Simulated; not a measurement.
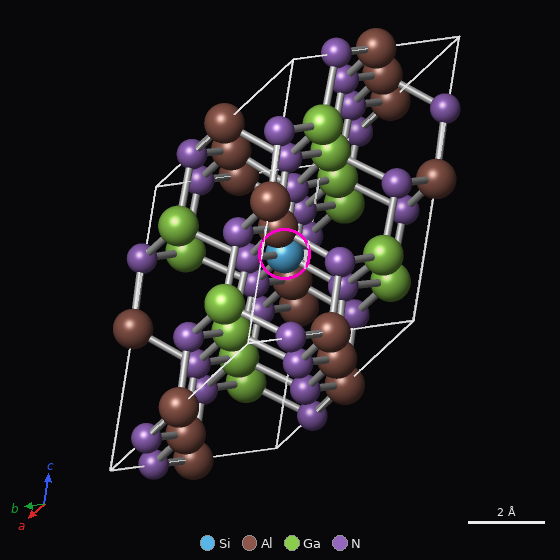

View from a general direction, drawn as a ball-and-stick model. The parallelepiped is the supercell. The host is AlGaN2, in a cell of 32 sites, and the cell carries a charge of -1. A ring marks the defect's site.

Q: What imperfection does the supercell contain?

A: Silicon on an aluminium site (a substitutional impurity). It is bonded to four N in a tetrahedral arrangement at about 1.8 Å.

The atoms were relaxed in the host's cell with DFT PBE, scalar-relativistic, plane waves, PAW.

The PBE relaxation behind this (32 atoms in its input) took 32 s on 4 threads of Intel Xeon Platinum 8375C (Ice Lake), with a peak memory of 1.2 GiB. The machine was shared, so the time is rough. The program was a development build.
